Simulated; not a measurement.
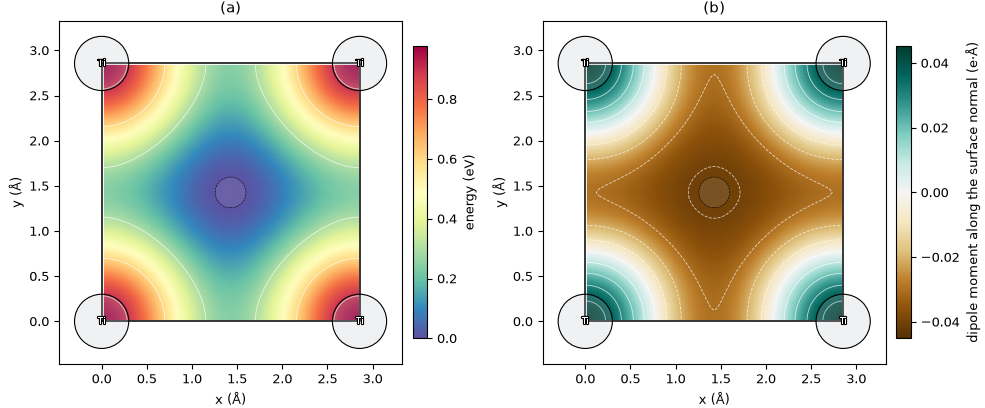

Br on a Ti(100) slab cut from the Fm-3m phase, its upper half relaxed before the scan (12 atoms of substrate and one adsorbate in a 2 × 2 cell). Br is moved over the surface cell at a fixed height above a rigid substrate; the origin of the map has the adsorbate above Ti9; the height is held at 2.20 Å. Places are given modulo a cell vector. The map is drawn in real space over the plane of the surface. The grid has 6 × 6 points; 10 points were computed and 26 follow by symmetry. Places are given in fractions of the 1 × 1 surface cell. Energies: eV, counted from the lowest grid point. The runs have no spin polarisation, so an open-shell adsorbate far from the surface lies too high. At a fixed height the lowest place need not be the adsorption site. All numbers below come from DFT PBE+D3(BJ), scalar-relativistic, plane waves, PAW. Settings: cutoff 420 eV, k-mesh 5×5×1, gaussian smearing 0.1 eV, no spin polarisation.

Panel (a) is the energy and panel (b) the computed dipole moment along the surface normal on the same grid.

In the figure: a smooth colour map with a few white contour lines, labelled circles for the atoms of the top layer and small ones for the second layer, the outline of one cell of the plane. Between grid points the surface is interpolated.

Question: How does the dipole moment along the surface normal vary over the map, and what is it at the lowest grid point?

Answer: It runs from −0.04 e·Å at a fourfold hollow over a second-layer Ti atom, (3/6, 3/6) of the cell vectors to 0.05 e·Å at the top site over a surface Ti atom, (0/6, 0/6) of the cell vectors. At the lowest grid point, a fourfold hollow over a second-layer Ti atom, (3/6, 3/6) of the cell vectors, it is −0.04 e·Å.

PAW datasets: the set soft_1.

Run time: the run behind this (13 atoms in its input) needed 15 min of wall time on 2 threads of Intel Xeon at 2.5 GHz (Skylake/Cascade Lake). The command was `dft run input.yaml --threads 2 --pin off --max-ram 6144MiB --backend cpu --events-out ev --progress --plain --runs-dir out`. The host was shared with other jobs. The program was a development build.
